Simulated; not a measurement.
# Geometry relaxation of AlIn2N3 (part 1 of 2)

AlIn2N3 (Cmc2₁, 12 atoms in the cell), computed with DFT r2SCAN, scalar-relativistic, plane waves, PAW, no spin polarisation.

The structure derives from a Materials Project entry. It belongs to a series of runs on one base structure; here: equal strain along all axes, cell held, atoms relaxed: -3.0 %. Figures and captions count atoms from 1; the log counts them from 0 in places.

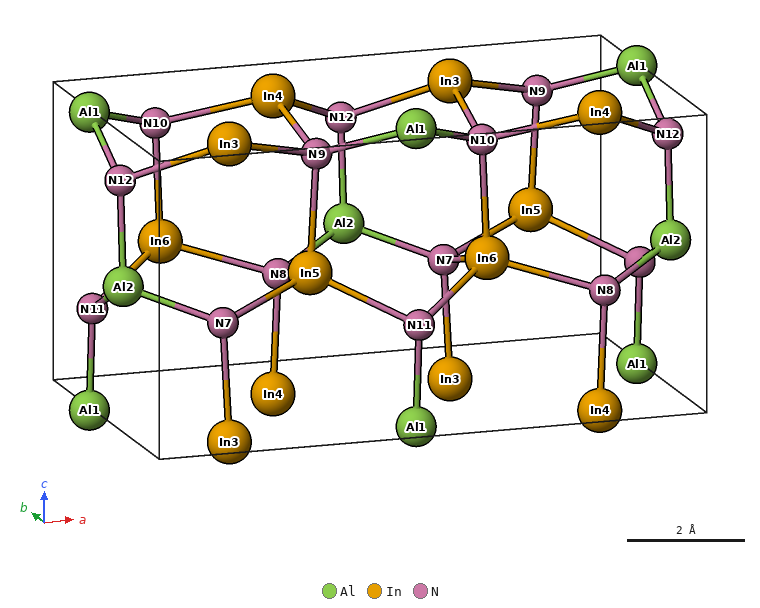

Figure 1. The input geometry (ball-and-stick view of the cell 2 times as large as that of the calculation, set on its symmetry axes, seen slightly off an axis; atoms are numbered from 1 in the order of the input). Near neighbours in the crystal (not all of them lie inside the picture): Al has 4 N at 1.83 to 1.85 Å; In has 4 N at 2.10 to 2.11 Å; N has 1 Al at 1.83 Å and 3 In at 2.10 to 2.11 Å; N has 2 Al at 1.84 to 1.85 Å and 2 In at 2.10 Å.

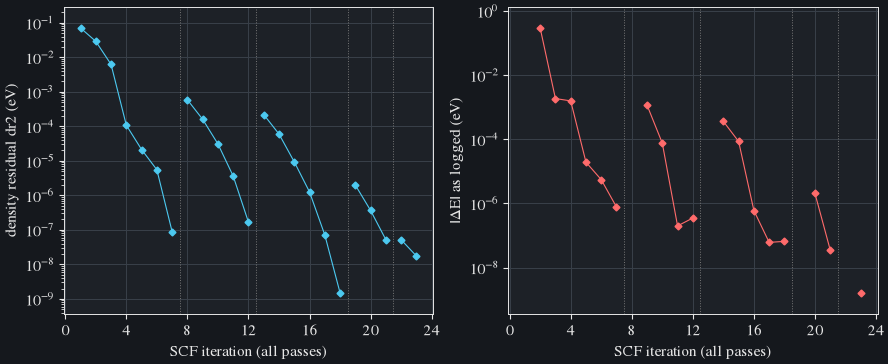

Figure 2. Convergence of the self-consistent field: density residual dr2 and size of the energy change against the SCF iteration. Dotted lines part the SCF passes that the log prints in full.

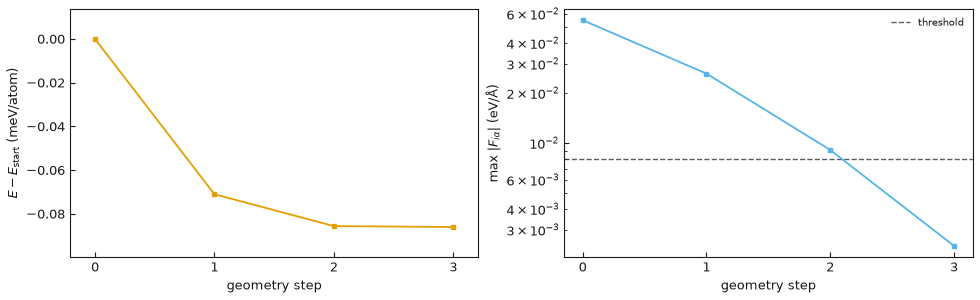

Figure 3. Progress of the relaxation, step by step (the first geometry is step 0 here and step 1 in the log). After 3 geometry steps the energy has fallen by 0.1 meV per atom. The largest force component goes from 0.055 to 0.0024 eV/Å. The largest moves, 0.009 Å, are those of N11 and N12. By element the largest moves are N 0.009 Å, In 0.007 Å, Al 0.004 Å. The lattice vectors keep their values. The space group stays Cmc2_1 (No. 36). (Atoms are counted from 1 in the order of the input.)

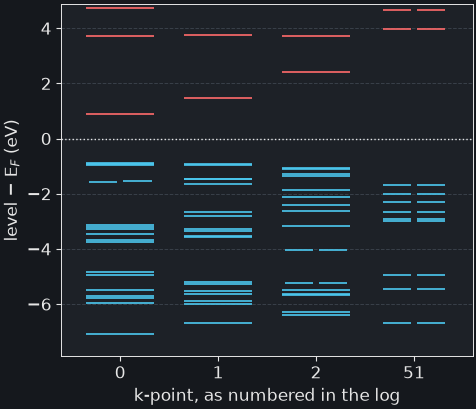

Figure 4. Kohn–Sham levels near the Fermi level (dotted) at the few k-points that the log prints; levels within 0.02 eV of each other stand side by side. Among these points the highest filled and lowest empty levels are 1.75 eV apart, which is the gap on the mesh.

These pictures come from the run below.

Input
```yaml
crystal:
  lattice:
    - [4.9503615546, -2.8486761422, 0.0]
    - [4.9503615546, 2.8486761422, 0.0]
    - [0.0, 0.0, 5.2784300787]
  atoms:
    - { symbol: Al, position: [0.3405332115, 0.6594667885, 0.9890475914] }
    - { symbol: Al, position: [0.6594667885, 0.3405332115, 0.4890475914] }
    - { symbol: In, position: [0.9871504621, 0.3362226768, 0.9865491847] }
    - { symbol: In, position: [0.6637773232, 0.0128495379, 0.9865491847] }
    - { symbol: In, position: [0.0128495379, 0.6637773232, 0.4865491847] }
    - { symbol: In, position: [0.3362226768, 0.9871504621, 0.4865491847] }
    - { symbol: "N", position: [0.9701916756, 0.3322384411, 0.3862203665] }
    - { symbol: "N", position: [0.6677615589, 0.0298083244, 0.3862203665] }
    - { symbol: "N", position: [0.0298083244, 0.6677615589, 0.8862203665] }
    - { symbol: "N", position: [0.3322384411, 0.9701916756, 0.8862203665] }
    - { symbol: "N", position: [0.3689509897, 0.6310490103, 0.3374133063] }
    - { symbol: "N", position: [0.6310490103, 0.3689509897, 0.8374133063] }
basis:
  ecutwfc: 500
kpoints:
  mp_grid: { grid: [6, 6, 6] }
hamiltonian:
  xc: r2scan
scf:
  occupations: { method: gaussian, width: 0.02 }
output:
  forces: true
  stress: true
  eigenvalues: true
relax:
  adjacent_minimum: "off"
  f_tol: 0.008
  max_steps: 40
```

Launched with:
```bash
dft run input.yaml --threads 2 --pin off --max-ram 5120MiB --backend cpu --events-out ev --progress --plain --runs-dir out
```

The program's output
```
Warning: output.stress: scf.convergence.dr2_threshold = 6.4e-8 eV (the default of a walk held to its f_tol) is looser than the 1.2e-9 eV advised for a printed stress (1e-10 eV for each atom of the cell: 12). What an SCF threshold leaves in a stress goes as its square root, and in the free energy as the threshold itself, and one threshold admits the most on a small cell: of the crystals measured, under no hybrid functional and no lock of the moments, on runs that ended without the residual-converged pass, on stresses that held no estimate of that error, the worst erred by over 100 MPa in a component at 1e-7 eV an atom and by under 5 at 1e-10. Every solve of this run answers to scf.convergence.dr2_threshold, and the tensor of one is reported: a single SCF on the reported geometry and on this run's grids (its basis.xc_grid and basis.ecutrho_ratio typed), with scf.convergence.dr2_threshold at 1.2e-9 eV or tighter, prints it and tightens no other solve. Else set scf.convergence.dr2_threshold to 1.2e-9 eV or tighter. The threshold is an SCF's pass mark: one that does not reach it within its budget of iterations ends unconverged, or closes short of it on a stop that the run arms, and scf.convergence.dr2_threshold's page says what that costs each kind of run
Engine: dft, x86_64-unknown-linux-gnu
Pseudopotentials: kind: paw
Pseudopotential: Al, paw, valence charge 3, recommended cutoff 500 eV (meta_gga), Al.paw
Pseudopotential: In, paw, valence charge 13, recommended cutoff 500 eV (meta_gga), In.paw
Pseudopotential: N, paw, valence charge 5, recommended cutoff 500 eV (meta_gga), N.paw
Functional definition: r2SCAN
  parameter k0 = 0.174
  parameter k1 = 0.065
  parameter a1 = 4.9479
  exchange = r2scan_x(k0 = k0, k1 = k1, a1 = a1)
  correlation = r2scan_c
Crystal: 12 atoms, lattice volume = 148.873 Å³
Basis set: ecut = 500 eV, 3815 PW (Γ), exchange–correlation on 180×180×160 points (64 copies of the dense FFT grid, shifted against one another)
Bands: 56, of which v1, the nominal top of the filled ones, is band 44 counted from 1 (43 counted from 0)
Symmetry: 4 space group operations
Space group: Cmc21 (ITA 36), of the structure as read, at distance tolerance 5.3e-5 Å
k-points: 52 of 216 (time reversal used)
Non-local potential: Al, projectors of the file, l = 0: 2, l = 1: 2, l = 2: 1
Non-local potential: In, projectors of the file, l = 0: 2, l = 1: 2, l = 2: 2, l = 3: 2
Non-local potential: N, projectors of the file, l = 0: 2, l = 1: 2, l = 2: 1
PAW form: soft (Blöchl's): semilocal exchange-correlation on the pseudo side does not see the compensation charge
PAW frozen core: Al, regenerated for the run's functional (the file was generated under x = pbe(κ = 0.804, μ = 0.2195149727645171), c = pbe(β = 0.06672455060314922))
PAW frozen core: In, regenerated for the run's functional (the file was generated under x = pbe(κ = 0.804, μ = 0.2195149727645171), c = pbe(β = 0.06672455060314922))
PAW frozen core: N, regenerated for the run's functional (the file was generated under x = pbe(κ = 0.804, μ = 0.2195149727645171), c = pbe(β = 0.06672455060314922))
PAW one-centre angular grid: Al, 302 points (default); XC on 160 Gauss nodes
PAW one-centre angular grid: In, 590 points (default); XC on 289 of its mesh's 2783 points in the sphere
PAW one-centre angular grid: N, 302 points (default); XC on 160 Gauss nodes
Initial density: superposition of atomic densities (neutral atoms: chi_scale 0, normalization atom), corrected by the library's trained network
Initial wavefunctions: pseudopotential atomic-orbital guess
Functional: x = r2scan, c = r2scan; τ floored in thin density (d = 2e-4 eV/Å³)
SCF iter   1: F=—  HF=-25843.121166 eV  |F-HF|=—  |Δ(HF+E_count)|=         —  Δρ=8.78e-3  dr2=7.10e-2  dr2_τ=7.61e-1  ethr=1.77e-3  ⟨swp⟩=6.8  Hψ=13006  notcnv=0  defer=48
preconditioner: auto → Resta (q_TF=auto, 2.499 Å⁻¹)  ε∞=4.1  [insulator: Δε(μ)=1.724 eV  Ē_g=16.268 eV  σ=0.020 eV  W_gap=1.00  n_scr=28 (ndim 8)  ℏωp=28.5 eV  f_vac=0.000  D(μ)=0.00/eV (n_scr^D=0)  ε∞_Penn≈4.1]
SCF iter   2: F=—  HF=-25843.415939 eV  |F-HF|=—  |Δ(HF+E_count)|=   2.95e-1  Δρ=5.28e-3  dr2=2.91e-2  dr2_τ=7.14e-4  ethr=8.07e-5  ⟨swp⟩=3.0  Hψ=6404  notcnv=0  defer=256
SCF iter   3: F=—  HF=-25843.414076 eV  |F-HF|=—  |Δ(HF+E_count)|=   1.86e-3  Δρ=2.27e-3  dr2=6.25e-3  dr2_τ=1.24e-3  ethr=3.31e-5  ⟨swp⟩=3.7  Hψ=5440  notcnv=0  defer=256
SCF iter   4: F=—  HF=-25843.412502 eV  |F-HF|=—  |Δ(HF+E_count)|=   1.57e-3  Δρ=3.64e-4  dr2=1.08e-4  dr2_τ=3.00e-5  ethr=7.11e-6  ⟨swp⟩=2.0  Hψ=4012  notcnv=0  defer=256
SCF iter   5: F=—  HF=-25843.412482 eV  |F-HF|=—  |Δ(HF+E_count)|=   1.93e-5  Δρ=1.18e-4  dr2=2.13e-5  dr2_τ=1.28e-6  ethr=1.23e-7  ⟨swp⟩=2.0  Hψ=3628  notcnv=0  defer=256
SCF iter   6: F=—  HF=-25843.412488 eV  |F-HF|=—  |Δ(HF+E_count)|=   5.51e-6  Δρ=6.00e-5  dr2=5.53e-6  dr2_τ=9.20e-7  ethr=2.42e-8  ⟨swp⟩=2.0  Hψ=4878  notcnv=0  defer=256
SCF iter   7: F=-25843.412487 eV  HF=-25843.412487 eV  |F-HF|=5.68e-8  |Δ(HF+E_count)|=   7.72e-7  Δρ=9.66e-6  dr2=8.89e-8  dr2_τ=8.72e-9  ethr=1.82e-9  ⟨swp⟩=12.6  Hψ=14240  notcnv=0
SCF 1 converged in 7 iterations: F = -25843.412487 eV  dr2 = 8.89e-8
  greatest PAW one-centre occupation: 0.985 electrons in one spin orbital (limit 2), on the In atom at site 3 (counted from 0), in its partial waves of l = 2
relax step   1: F+E_penalty+E_count = -25843.41248699 eV  Δ(F+E_penalty+E_count) = +0.000e0 eV  max|allowed force component| = 5.496e-2 eV/Å  Δτ_max = 0.0000 Å  (7 SCF iters, dr2 threshold 1.60e-6 eV, accepted)
Initial density: handed on by an earlier stage of this run
Initial wavefunctions: those handed on with the density
iter 1 solved again at ethr=6.61e-7 eV; its pass at ethr=3.10e-3 eV (dr2=5.82e-4 eV) is discarded
SCF iter   1: F=—  HF=-25843.412258 eV  |F-HF|=—  |Δ(HF+E_count)|=         —  Δρ=7.86e-4  dr2=5.89e-4  dr2_τ=4.27e-3  ethr=6.61e-7  ⟨swp⟩=2.0  Hψ=9177  notcnv=0  defer=259
preconditioner: auto → Resta (q_TF=auto, 2.499 Å⁻¹)  ε∞=4.1  [insulator: Δε(μ)=1.753 eV  Ē_g=16.182 eV  σ=0.020 eV  W_gap=1.00  n_scr=28 (ndim 8)  ℏωp=28.5 eV  f_vac=0.000  D(μ)=0.00/eV (n_scr^D=0)  ε∞_Penn≈4.1]
SCF iter   2: F=—  HF=-25843.413414 eV  |F-HF|=—  |Δ(HF+E_count)|=   1.16e-3  Δρ=3.88e-4  dr2=1.60e-4  dr2_τ=1.10e-5  ethr=6.61e-7  ⟨swp⟩=2.0  Hψ=5229  notcnv=0  defer=259
SCF iter   3: F=—  HF=-25843.413339 eV  |F-HF|=—  |Δ(HF+E_count)|=   7.58e-5  Δρ=1.60e-4  dr2=3.10e-5  dr2_τ=4.28e-6  ethr=1.82e-7  ⟨swp⟩=2.1  Hψ=3599  notcnv=0  defer=259
SCF iter   4: F=—  HF=-25843.413339 eV  |F-HF|=—  |Δ(HF+E_count)|=   1.99e-7  Δρ=5.46e-5  dr2=3.63e-6  dr2_τ=9.83e-7  ethr=3.52e-8  ⟨swp⟩=2.0  Hψ=4407  notcnv=0  defer=259
SCF iter   5: F=-25843.413339 eV  HF=-25843.413339 eV  |F-HF|=1.01e-7  |Δ(HF+E_count)|=   3.50e-7  Δρ=1.34e-5  dr2=1.68e-7  dr2_τ=1.05e-8  ethr=2.15e-10  ⟨swp⟩=9.4  Hψ=14157  notcnv=0
SCF 2 converged in 5 iterations: F = -25843.413339 eV  dr2 = 1.68e-7
  greatest PAW one-centre occupation: 0.985 electrons in one spin orbital (limit 2), on the In atom at site 5 (counted from 0), in its partial waves of l = 2
relax step   2: F+E_penalty+E_count = -25843.41333920 eV  Δ(F+E_penalty+E_count) = -8.522e-4 eV  max|allowed force component| = 2.620e-2 eV/Å  Δτ_max = 0.0051 Å  (5 SCF iters, dr2 threshold 1.89e-7 eV, accepted)
SCF iter   1: F=—  HF=-25843.413238 eV  |F-HF|=—  |Δ(HF+E_count)|=         —  Δρ=4.63e-4  dr2=2.20e-4  dr2_τ=1.52e-3  ethr=2.52e-6  ⟨swp⟩=2.6  Hψ=6561  notcnv=0  defer=259
preconditioner: auto → Resta (q_TF=auto, 2.499 Å⁻¹)  ε∞=4.1  [insulator: Δε(μ)=1.753 eV  Ē_g=16.180 eV  σ=0.020 eV  W_gap=1.00  n_scr=28 (ndim 8)  ℏωp=28.5 eV  f_vac=0.000  D(μ)=0.00/eV (n_scr^D=0)  ε∞_Penn≈4.1]
SCF iter   2: F=—  HF=-25843.413599 eV  |F-HF|=—  |Δ(HF+E_count)|=   3.61e-4  Δρ=2.32e-4  dr2=6.00e-5  dr2_τ=3.35e-6  ethr=2.50e-7  ⟨swp⟩=2.0  Hψ=5629  notcnv=0  defer=259
SCF iter   3: F=—  HF=-25843.413513 eV  |F-HF|=—  |Δ(HF+E_count)|=   8.53e-5  Δρ=8.97e-5  dr2=9.36e-6  dr2_τ=1.61e-6  ethr=6.82e-8  ⟨swp⟩=2.0  Hψ=3455  notcnv=0  defer=259
SCF iter   4: F=—  HF=-25843.413514 eV  |F-HF|=—  |Δ(HF+E_count)|=   5.98e-7  Δρ=3.13e-5  dr2=1.26e-6  dr2_τ=3.30e-7  ethr=1.06e-8  ⟨swp⟩=2.1  Hψ=4749  notcnv=0  defer=259
SCF iter   5: F=—  HF=-25843.413514 eV  |F-HF|=—  |Δ(HF+E_count)|=   6.09e-8  Δρ=9.34e-6  dr2=7.14e-8  dr2_τ=5.14e-9  ethr=1.43e-9  ⟨swp⟩=2.0  Hψ=3725  notcnv=0  defer=259
SCF iter   6: F=-25843.413514 eV  HF=-25843.413514 eV  |F-HF|=1.10e-9  |Δ(HF+E_count)|=   6.55e-8  Δρ=1.23e-6  dr2=1.50e-9  dr2_τ=1.93e-10  ethr=7.27e-11  ⟨swp⟩=9.9  Hψ=10955  notcnv=0
SCF 3 converged in 6 iterations: F = -25843.413514 eV  dr2 = 1.50e-9
  greatest PAW one-centre occupation: 0.985 electrons in one spin orbital (limit 2), on the In atom at site 2 (counted from 0), in its partial waves of l = 2
relax step   3: F+E_penalty+E_count = -25843.41351407 eV  Δ(F+E_penalty+E_count) = -1.749e-4 eV  max|allowed force component| = 9.087e-3 eV/Å  Δτ_max = 0.0033 Å  (6 SCF iters, accepted)
```

The r2SCAN relaxation behind this (12 atoms in its input) took 3.1 min (wall time) on 2 threads of AMD EPYC 7R43 (Zen 3), with a peak memory of 1 GiB. The host was shared, so the time is rough. The program was a development build.
